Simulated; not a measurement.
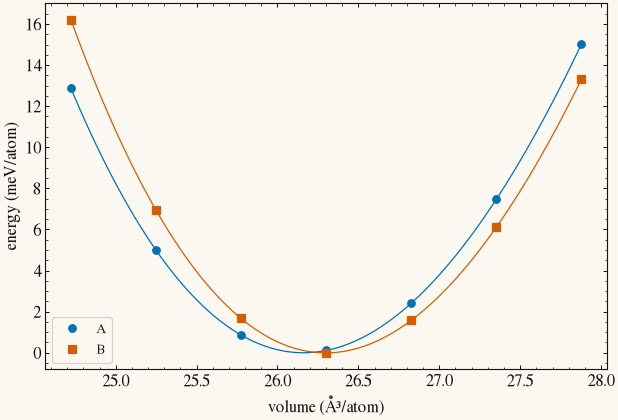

The figure compares two calculations of the energy against volume, each curve from its own zero. The first is for MgSe, space group P6_3mc (No. 186).

The cell holds 4 atoms.

Computed with an electronic-structure code: plane-wave DFT, no spin polarisation; energies at scaled volumes of the given cell, shape and fractions fixed, counted from the fit's minimum, third-order Birch-Murnaghan fit. Level: r2SCAN.

- k mesh: 7×7×4
- occupations: Fermi–Dirac
- smearing width: 0.05 eV
- potentials: built-in PAW
- wave cutoff: 500 eV
- density cutoff: 2000 eV

In the second, the level changes from r2SCAN to PBEsol. The second calculation uses wave cutoff 420.0 eV.

### Which of A and B is the second calculation, and what did the change do?

A. The equilibrium volume falls from 26.30 to 26.16 Å³/atom (−0.5 %) and the bulk modulus falls from 49.6 to 47.5 GPa (−4.2 %).

For both, limits of the calculation: shape and atomic fractions are frozen while scaling, which makes layered, chain and framework solids too stiff.

V0 and the bulk modulus come from third-order Birch–Murnaghan fits.

Wall-clock times with 4 atoms in the input: PBEsol single point (7 runs), 3.3 to 5.6 s each; r2SCAN single point (7 runs), 8.8 to 14 s each; PBEsol equation of state, 30 s; r2SCAN equation of state, 77 s. They ran on one thread of Intel Xeon at 2.3 GHz. This isn't a like-for-like benchmark. The hosts were shared, and the program was a development build.
